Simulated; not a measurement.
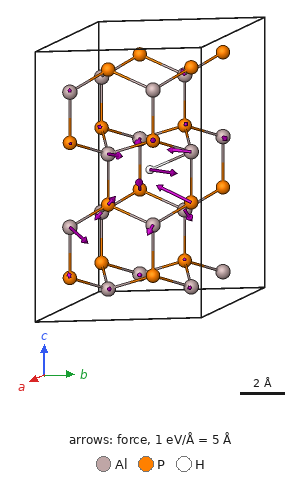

Starting geometry of a defect cell of composition Al16P16H (cell charge +1) with the computed forces as purple arrows. Style: ball-and-stick. Shown: the cell of the calculation (origin shifted), slightly off an axis.

Case: H interstitial, charge +1, atoms relaxed.

Theory: DFT PBEsol, scalar-relativistic, plane waves, PAW.

The input:
```yaml
crystal:
  lattice:
    - [3.8616872922, -6.6886385929, 0.0]
    - [-7.7233745843, -1.0e-10, 0.0]
    - [0.0, 0.0, -12.6792606196]
  atoms:
    - { symbol: Al, position: [0.1666666667, 0.3333333333, 0.4999565599] }
    - { symbol: Al, position: [0.1666666667, 0.3333333333, 0.9999565599] }
    - { symbol: Al, position: [0.6666666667, 0.3333333333, 0.4999565599] }
    - { symbol: Al, position: [0.6666666667, 0.3333333333, 0.9999565599] }
    - { symbol: Al, position: [0.1666666667, 0.8333333333, 0.4999565599] }
    - { symbol: Al, position: [0.1666666667, 0.8333333333, 0.9999565599] }
    - { symbol: Al, position: [0.6666666667, 0.8333333333, 0.4999565599] }
    - { symbol: Al, position: [0.6666666667, 0.8333333333, 0.9999565599] }
    - { symbol: Al, position: [0.3333333333, 0.1666666667, 0.2499565599] }
    - { symbol: Al, position: [0.3333333333, 0.1666666667, 0.7499565599] }
    - { symbol: Al, position: [0.8333333333, 0.1666666667, 0.2499565599] }
    - { symbol: Al, position: [0.8333333333, 0.1666666667, 0.7499565599] }
    - { symbol: Al, position: [0.3333333333, 0.6666666667, 0.2499565599] }
    - { symbol: Al, position: [0.3333333333, 0.6666666667, 0.7499565599] }
    - { symbol: Al, position: [0.8333333333, 0.6666666667, 0.2499565599] }
    - { symbol: Al, position: [0.8333333333, 0.6666666667, 0.7499565599] }
    - { symbol: P, position: [0.1666666667, 0.3333333333, 0.3125434401] }
    - { symbol: P, position: [0.1666666667, 0.3333333333, 0.8125434401] }
    - { symbol: P, position: [0.6666666667, 0.3333333333, 0.3125434401] }
    - { symbol: P, position: [0.6666666667, 0.3333333333, 0.8125434401] }
    - { symbol: P, position: [0.1666666667, 0.8333333333, 0.3125434401] }
    - { symbol: P, position: [0.1666666667, 0.8333333333, 0.8125434401] }
    - { symbol: P, position: [0.6666666667, 0.8333333333, 0.3125434401] }
    - { symbol: P, position: [0.6666666667, 0.8333333333, 0.8125434401] }
    - { symbol: P, position: [0.3333333333, 0.1666666667, 0.0625434401] }
    - { symbol: P, position: [0.3333333333, 0.1666666667, 0.5625434401] }
    - { symbol: P, position: [0.8333333333, 0.1666666667, 0.0625434401] }
    - { symbol: P, position: [0.8333333333, 0.1666666667, 0.5625434401] }
    - { symbol: P, position: [0.3333333333, 0.6666666667, 0.0625434401] }
    - { symbol: P, position: [0.3333333333, 0.6666666667, 0.5625434401] }
    - { symbol: P, position: [0.8333333333, 0.6666666667, 0.0625434401] }
    - { symbol: P, position: [0.8333333333, 0.6666666667, 0.5625434401] }
    - { symbol: H, position: [-0.0083242086, 0.0182894692, 0.9193244637] }
total_charge: 1
basis:
  ecutwfc: 420
  xc_grid: 2
kpoints:
  mp_grid: { grid: [2, 2, 2], shift: [0.0, 0.0, 0.0] }
hamiltonian:
  xc: pbesol
scf:
  occupations: { method: gaussian, width: 0.02 }
output:
  forces: true
  stress: false
  eigenvalues: true
  write_density: true
  write_potential: true
  elf: true
  volumetric_format: npy
relax:
  adjacent_minimum: "off"
  f_tol: 0.02
  max_steps: 60
```

Launched with:
```bash
dft run input.yaml --threads 4 --pin off --max-ram 8192MiB --backend cpu --events-out ev --progress --plain --runs-dir out
```

Is this structure relaxed? If not, where do the atoms go?

It isn't relaxed: the largest force vector, on P18, is 0.37 eV/Å. The final displacements have little in common with the starting forces (cosine between the two patterns 0.24). The atom that moves furthest is H33 (2.04 Å roughly along [1 2 0]). Largest moves by element: H 2.04 Å, Al 0.83 Å, P 0.29 Å. The lattice vectors keep their values. Among the contacts that change: Al2–P18 2.376 → 3.479 Å, P18–H33 2.508 → 1.438 Å, Al2–H33 2.346 → 2.041 Å, Al2–P25 2.367 → 2.309 Å. New bonds form: P18–H33 (2.51 → 1.44 Å). Bonds break: Al2–P18 (2.38 → 3.48 Å). Among the angles between lasting bonds that change: Al2–P29–Al13 109.6° → 89.5°, Al2–P27–Al11 109.6° → 89.6°, P25–Al2–P27 109.4° → 119.9°. The energy falls by 1.685 eV per cell of the calculation in 17 geometry steps. Largest force component: 0.31 eV/Å at the start, 0.017 eV/Å at the end. The run took 3.4 min on 4 threads of Arm Neoverse V1, on a shared host, peak memory 2 GiB.

Limits of the set-up: the periodic images lie only 7.7 Å apart, so the values are limited by the cell's size; the cell is charged, on a uniform background, and energies carry no finite-size correction.
